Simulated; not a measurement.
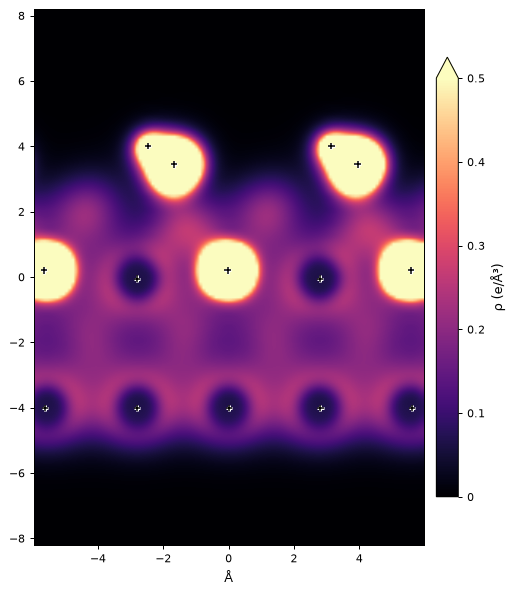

The valence electron density on a plane through atoms (crosses mark nuclei in the plane).

The calculation used an electronic-structure code, DFT PBE, scalar-relativistic, plane waves, PAW.

Candidates:
A. Ti₂Al₆HO (slab), a = 3.93 Å, b = 4.01 Å, c = 25.95 Å, α = 90.00°, β = 90.00°, γ = 90.00°. Computed without spin polarisation.
B. Ti₂Al₆B (slab), a = 3.93 Å, b = 4.01 Å, c = 25.07 Å, α = 90.00°, β = 90.00°, γ = 90.00°. Computed without spin polarisation.

### Which candidate gave the map?

Candidate A: Ti₂Al₆HO on the (11̄0) plane of the calculation cell, a cut from vacuum to vacuum, which holds Al, Ti, O and H. O–H (0.98 Å): ρ at the midpoint is about 3.7 e/Å³.

Timing: of two timed runs behind this (PBE relaxation), the shorter took 29 s of wall time and the longer 92 s, on 2 threads of Intel Xeon 6975P-C (Granite Rapids). Shared hosts; development build.
